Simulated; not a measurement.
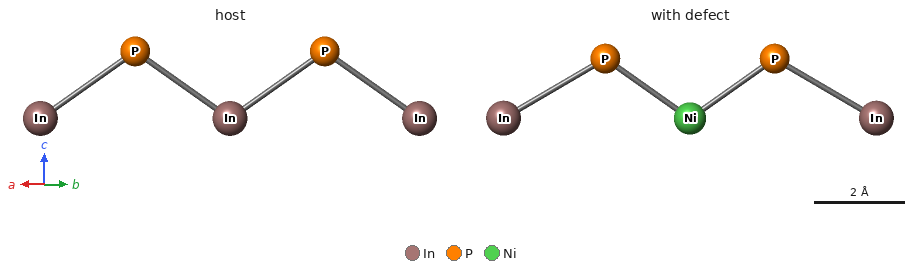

Left: perfect InP. Right: the same region with one point defect, after relaxing the atoms in a supercell of 32 sites. Style: ball-and-stick. Shown: the atoms within 4.6 Å of one point, in a slice 3.4 Å thick across the line of sight, along [110].

All numbers below come from an electronic-structure code, DFT PBE, scalar-relativistic, plane waves, PAW. (plane-wave cutoff 420 eV; k-point mesh 2 × 2 × 2; occupations gaussian; smearing width 0.02 eV; mesh shifted by (0.5, 0.5, 0.5); collinear spin) The cell is small and the k-mesh coarse, so the numbers are rough. The axes drawn are those of the host's conventional cell.

Q: What kind of defect was made?

A: An indium atom is replaced by nickel.

The charge state of the cell is 0.

Q: What does the relaxation do around it?

A: In the host the In atom has 4 P at 2.58 Å; the Ni atom ends with 4 P at 2.30 Å. Of the host's atoms, a phosphorus atom moves furthest from its site, by 0.28 Å. The cell's net moment is 3.00 μB. Relaxing the atoms from the host's sites lowers the energy by 0.82 eV. At a tolerance of 0.02 Å the relaxed supercell has space group I-43m.

Wall times with 32 atoms in the input, where recorded: PBE single point, 11 s on 4 threads of Arm Neoverse V2; PBE relaxation, 56 s on 4 threads (processor not recorded). The times give a sense of scale, and aren't a controlled comparison. Some machines were shared, and the program was a development build.
